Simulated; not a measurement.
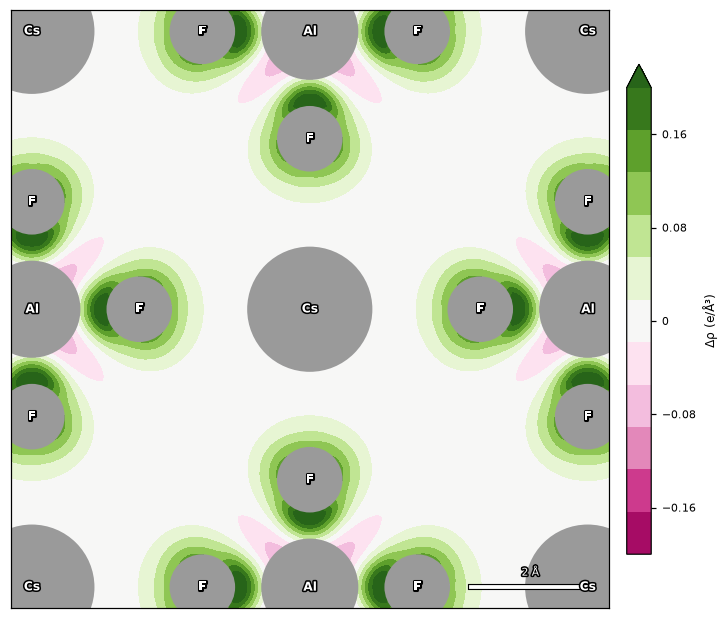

Cs$_{3}$AlF$_{6}$. Deformation density (self-consistent density less superposed neutral spherical atoms): a map on the (010) plane of the conventional cell, with grey discs over the atomic cores. Cores are masked to 1.0 Å (Cs), 0.8 Å (Al) and 0.6 Å (F).

Space group Fm-3m; not relaxed (largest force 0.8 eV/Å); the calculation finds a residual pressure of about 2 GPa at this fixed cell.

The calculation used an electronic-structure code, DFT PBE, scalar-relativistic, plane waves, PAW.

In a PAW calculation such maps are meaningful between the atoms, not at the nuclei.

Input

```
crystal:
  lattice:
    - [0.0, 4.6616, 4.6616]
    - [4.6616, 0.0, 4.6616]
    - [4.6616, 4.6616, 0.0]
  atoms:
    - { symbol: Cs, position: [0.75, 0.75, 0.75] }
    - { symbol: Cs, position: [0.25, 0.25, 0.25] }
    - { symbol: Cs, position: [0.0, 0.0, 0.0] }
    - { symbol: Al, position: [0.5, 0.5, 0.5] }
    - { symbol: F, position: [0.3067, 0.6933, 0.6933] }
    - { symbol: F, position: [0.6933, 0.3067, 0.6933] }
    - { symbol: F, position: [0.6933, 0.3067, 0.3067] }
    - { symbol: F, position: [0.3067, 0.6933, 0.3067] }
    - { symbol: F, position: [0.6933, 0.6933, 0.3067] }
    - { symbol: F, position: [0.3067, 0.3067, 0.6933] }
basis:
  ecutwfc: 420
  fft_grid_basis: typed
kpoints:
  mp_grid: { grid: [6, 6, 6] }
hamiltonian:
  xc: pbe
  pseudopotentials: { kind: paw }
scf:
  occupations: { method: gaussian, width: 0.05 }
output:
  forces: true
  stress: true
  eigenvalues: true
  bader: true
  write_density: true
  volumetric_format: npy
  elf: true
```

Run with:

```sh
dft run input.yaml --threads 1 --pin off --max-ram 3072MiB --backend cpu --events-out ev --progress --plain --runs-dir out
```

The picture shows the conventional cell (a = 9.32 Å, b = 9.32 Å, c = 9.32 Å, α = 90.00°, β = 90.00°, γ = 90.00°).

Read the map: where is density gained and where lost?

Al–F (1.80 Å): Δρ is +0.11 e/Å³ at the midpoint (close to a masked core, so read it with care). Cs–F (2.86 Å): Δρ is −0.008 e/Å³ at the midpoint, so little or no bond charge builds up halfway. Over the whole cell, outside the masked cores, the largest gain, 0.26 e/Å³, lies 0.6 Å from a fluorine nucleus and 1.2 Å from an aluminium one, and the largest loss lies at the edge of the masked core of Al. In all about 0.21 e an atom is rearranged against the free atoms. Bader charges: Cs +0.91, Al +2.60 and F −0.89 e.

Cost of the run: 49 s on 1 thread of Arm Neoverse V1, on a shared host, peak memory 0.47 GiB.
